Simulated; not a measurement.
System: a (110) slab cut from BP (F-43m), unrelaxed, ended by BP planes, 14 atoms in the cell.

```cif
data_structure
_symmetry_space_group_name_H-M 'P 1'
_symmetry_Int_Tables_number 1
_cell_length_a 3.1962
_cell_length_b 4.5202
_cell_length_c 24.5887
_cell_angle_alpha 90.000
_cell_angle_beta 90.000
_cell_angle_gamma 90.000
_cell_volume 355.25
loop_
_atom_site_label
_atom_site_type_symbol
_atom_site_fract_x
_atom_site_fract_y
_atom_site_fract_z
_atom_site_occupancy
B1 B 0.50000 0.50000 0.30502 1
P1 P 0.00000 0.25000 0.30502 1
B2 B 0.00000 0.00000 0.37001 1
P2 P 0.50000 0.75000 0.37001 1
B3 B 0.50000 0.50000 0.43501 1
P3 P 0.00000 0.25000 0.43501 1
B4 B 0.00000 0.00000 0.50000 1
P4 P 0.50000 0.75000 0.50000 1
B5 B 0.50000 0.50000 0.56499 1
P5 P 0.00000 0.25000 0.56499 1
B6 B 0.00000 0.00000 0.62999 1
P6 P 0.50000 0.75000 0.62999 1
B7 B 0.50000 0.50000 0.69498 1
P7 P 0.00000 0.25000 0.69498 1
```

Level of theory: DFT PBEsol, scalar-relativistic, plane waves, PAW, no spin polarisation, 8×6×1 k mesh, 420 eV cutoff.

What does the potential across the slab give for the work function?

The work function is 5.28 eV on the top face and 5.29 eV on the bottom face. The two vacuum levels nearly agree, so the slab has next to no dipole along its normal. The outermost atoms are 9.6 Å apart, which leaves 15.0 Å of vacuum in a cell 24.6 Å high.

The atoms aren't at rest in this cell (largest force 2.9 eV/Å), so the relaxed material can differ.

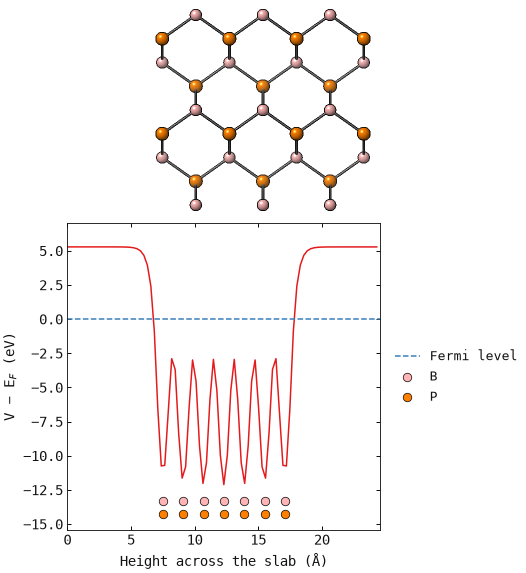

Plane-averaged electrostatic potential energy of an electron across the slab; circles at the bottom mark the heights of the atoms. The structure is drawn too.

A run of the PBEsol single point behind this (14 atoms in its input) needed 37 s of wall time on one thread of Arm Neoverse V1, with a peak memory of 0.55 GiB. Command: `dft run input.yaml --threads 1 --pin off --max-ram 2560MiB --backend cpu --events-out ev --progress --plain --runs-dir out`. The host was shared with other jobs. The program was a development build.
